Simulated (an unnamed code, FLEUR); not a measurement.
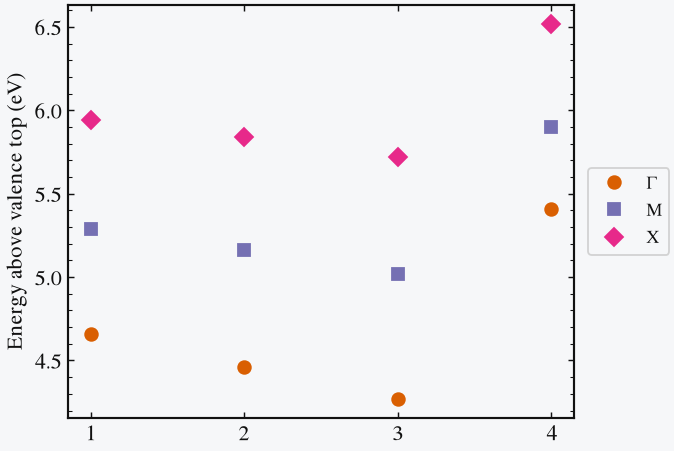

Lowest conduction level at each named k point, counted from the valence-band top at Γ, by several methods on one cell of CsCl-type CsBr, space group Pm-3m (No. 221), 2 atoms in the cell, volume scaled by a factor 0.94; cubic a = 4.237 Å. All runs are without spin-orbit coupling and carry no moments.

### Which column is which method? They are LDA, r2SCAN, PBE and PBEsol.

1 is PBE; 2 is PBEsol; 3 is LDA; 4 is r2SCAN.

| method | program | Γ (eV) | M (eV) | X (eV) |
| --- | --- | --- | --- | --- |
| LDA | FLEUR | 4.27 | 5.02 | 5.72 |
| PBEsol | FLEUR | 4.46 | 5.16 | 5.84 |
| PBE | unnamed-code LAPW | 4.66 | 5.29 | 5.94 |
| r2SCAN | FLEUR | 5.41 | 5.90 | 6.52 |

### Do the methods agree on which of these conduction levels is lowest?

Yes: all put it at Γ.

Settings. LDA: all-electron, 6×6×6 k mesh, Fermi-Dirac smearing of 0.05 eV (FLEUR). PBEsol: all-electron, 6×6×6 k mesh, Fermi-Dirac smearing of 0.05 eV (FLEUR). PBE: all-electron LAPW, 6×6×6 k mesh, Fermi-Dirac smearing of 0.05 eV (unnamed code). r2SCAN: all-electron, 6×6×6 k mesh, Fermi-Dirac smearing of 0.05 eV (FLEUR MaX-R8.1 (later development tree)).

These are four of the 5 methods that were run on this cell. The runs come from different programs, which adds differences of its own. Spin-orbit coupling is left out, which matters for Cs and Br. LDA, GGA and most meta-GGA functionals understate gaps. r2SCAN: the meta-GGA is that of a development version, with a GGA for the radial functions and cores and without core tails.

Wall times with 2 atoms in the input: PBE single point in the unnamed code, 9.6 s, on one thread. Time covers all that its run computed. The hosts were shared with other jobs. The unnamed code was a development build.
